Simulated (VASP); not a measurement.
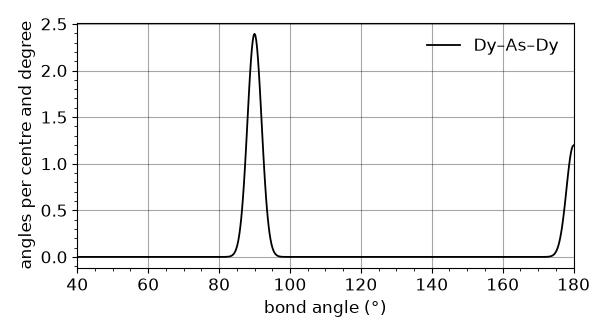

Bond-angle distributions computed from the structure of DyAs; each angle is a Gaussian of σ = 2.0°. Bonds counted: As–Dy up to 3.71 Å. Basis of the simulation: the end point of a relaxation with VASP 6.6.1, VASP Kohn-Sham DFT of a periodic cell, r2SCAN with D3(BJ), VASP PAW PBE potentials, recommended.

Where do the angles cluster?

Answer. Dy–As–Dy: 90° (12 per centre); 180° (3 per centre)

What coordination geometry do the angles point to, counting the bonds named above alone?

Answer. As has 6 Dy neighbours in an octahedral arrangement.

The structure has space group Fm-3m (No. 225); other forms of this composition would give other results.

Time and hardware: the r2SCAN+D3(BJ) cell relaxation behind this (2 atoms in its input) took 15 min (wall time) on one MPI rank of Intel Xeon Platinum 8488C (Sapphire Rapids). The host was shared, so the time is rough.
